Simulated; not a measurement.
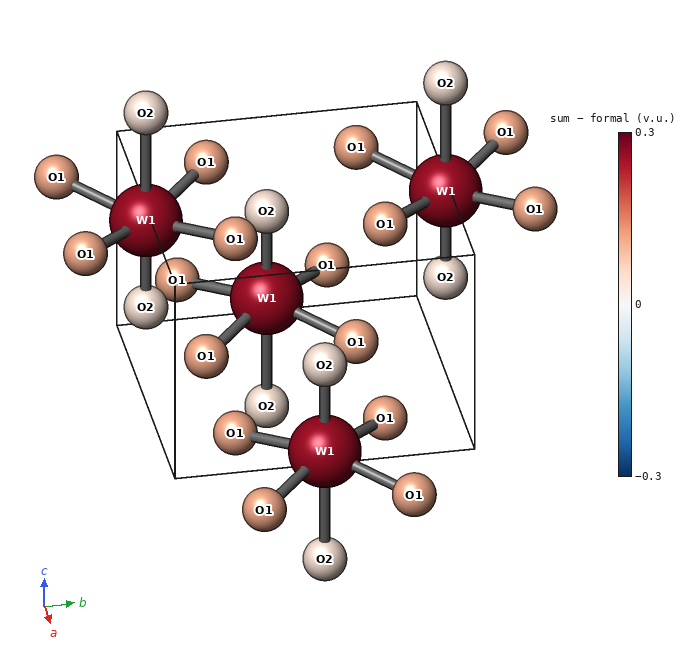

Atoms of WO3 (P4/nmm) coloured by their computed bond-valence sum less the size of their formal valence (view from a free direction).

Bond valence s = exp((R0 − d)/b), R0 fitted to published crystal structures with b = 0.37 Å; R0 in Å: W6+–O 1.913.

Origin of the cell: coordinates from a relaxation with the program, DFT PBEsol, scalar-relativistic, plane waves, PAW.

```
CELL_PARAMETERS angstrom
5.31465 0.00000 0.00000
0.00000 5.31465 0.00000
0.00000 0.00000 3.93293
ATOMIC_POSITIONS crystal
W 0.50000 0.00000 0.93558
W 0.00000 0.50000 0.06442
O 0.25000 0.75000 0.00000
O 0.75000 0.75000 0.00000
O 0.75000 0.25000 0.00000
O 0.25000 0.25000 0.00000
O 0.50000 0.00000 0.48942
O 0.00000 0.50000 0.51058
```

Site labels: W1 at 0.500, 0.000, 0.936; O1 at 0.250, 0.750, 0.000; O2 at 0.500, 0.000, 0.489.

Q: Which site departs most from its formal valence?

A: W1, whose sum is 6.25 against 6: it is overbonded, its bonds being short for the ion.

Q: Give the sums of all sites.

A:
```csv
site,"x, y, z",formal valence,bond-valence sum,difference
W1,"0.500, 0.000, 0.936",+6,6.25,0.25
O1,"0.250, 0.750, 0.000",−2,2.11,0.11
O2,"0.500, 0.000, 0.489",−2,2.04,0.04
```

Q: Is the structure strained by this measure?

A: The global instability index (root mean square of the differences over all atoms) is 0.15 v.u.: moderate strain, common in real structures.

Run time: a run of the PBEsol cell relaxation behind this (8 atoms in its input) took 76 s (wall time) on 2 threads of Arm Neoverse V1, with a peak memory of 0.57 GiB. Launch command: `dft run input.yaml --threads 2 --pin off --max-ram 5120MiB --backend cpu --events-out ev --progress --plain --runs-dir out`. The host was shared with other jobs. The program was a development build.
